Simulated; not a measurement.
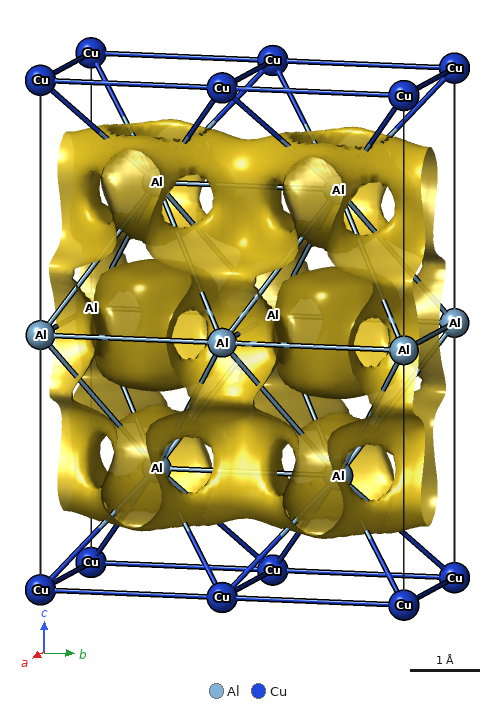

The picture shows: Al3Cu. Isosurface of the ELF at 0.55 (yellow), seen slightly off an axis. Only the valence region is drawn (cores and ρ < 0.01 e/Å³ removed). Sticks mark near contacts.

Space group P4/mmm; a cell that goes back to a database of computed crystals (as listed there, or changed since), not necessarily the ambient phase; computed without spin polarisation.

All numbers below come from DFT LDA, scalar-relativistic, plane waves, PAW.

**Identify the bonds, lone pairs and shells in this picture.**

The ELF exceeds this value in sheets that run through the cell in two directions, counted in one cell of 8 atoms. Regions shared between cells count once. Along the contacts the grid gives the following. Al–Cu (2.55 Å): the ELF is about 0.45 at the midpoint. Al–Al (2.76 Å): the ELF peaks at about 0.65 between the atoms.

Cost: the LDA single point behind this (8 atoms in its input) took 14 s on 2 threads of Arm Neoverse V2, with a peak memory of 0.59 GiB. The host was shared with other jobs. The program was a development build.
